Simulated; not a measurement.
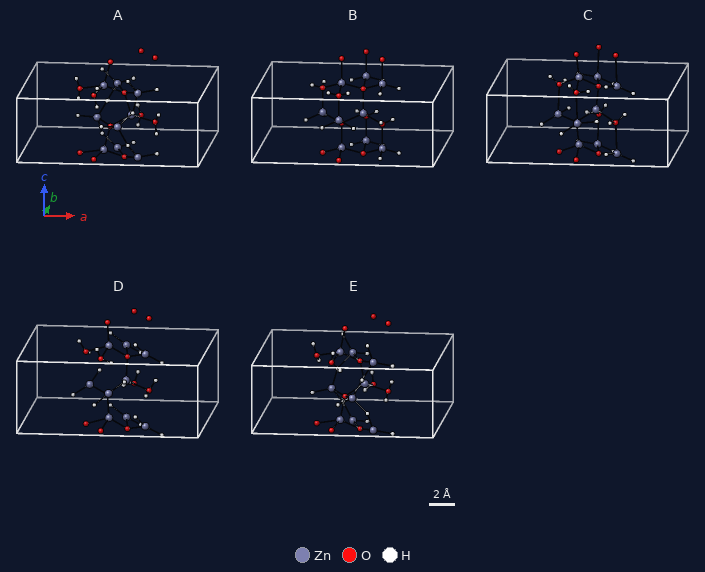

5 geometries from one relaxation of a wire of composition Zn3H8O3, in shuffled order. The picture is a ball-and-stick view of the cell of the calculation, with the vacuum cut short, seen from a free direction.

Case: wire along [0 0 1], 12 atoms a period, capped with H.

These are results of DFT PBE, scalar-relativistic, plane waves, PAW, not measurements. Set-up: plane-wave cutoff 420 eV; k-point mesh 1 × 1 × 6; occupations gaussian; smearing width 0.05 eV; no spin polarisation; cell relaxed at fixed a, b, alpha, beta, gamma; force threshold 0.02 eV/Å; at most 45 steps.

Order the frames from highest to lowest energy.

B, C, D, E, A. They are steps 0, 6, 15, 28, 40, at +5.645 eV per cell of the calculation, +1.140 eV per cell of the calculation, +0.975 eV per cell of the calculation, +0.389 eV per cell of the calculation relative to the last. The largest moves relative to the centre of the atoms, 1.79 Å, are those of H atoms. Largest moves by element: H 1.79 Å, Zn 1.22 Å, O 0.82 Å. Along the periodic axis the drawn cell goes c 5.293 → 5.255 Å (−0.7 %). Some distances before and after: H–Zn 4.562 → 1.709 Å, O–Zn 2.007 → 3.243 Å, H–Zn 1.550 → 1.683 Å, O–Zn 1.999 → 2.093 Å. New near contacts form, among them: H–Zn (4.56 → 1.71 Å). Near contacts open, among them: O–Zn (2.01 → 3.24 Å). Bond angles that change, for instance: Zn–O–Zn 110.3° → 155.9°, O–Zn–O 110.3° → 85.6°, Zn–O–Zn 108.7° → 129.7°. The energy falls by 5.645 eV per cell of the calculation in 34 accepted moves (40 points after the start). The largest force component goes from 2.1 to 0.0094 eV/Å. The line search rejected the trial steps at points 16, 19, 25, 33, 37 of the run, counted from 0. At 1 point the geometry stayed and the basis and grid were re-selected for the new cell (energy shift of 5.6 meV per cell of the calculation at most each time). The run took 18 min on 4 threads of Arm Neoverse V1, on a shared host, peak memory 2.2 GiB.
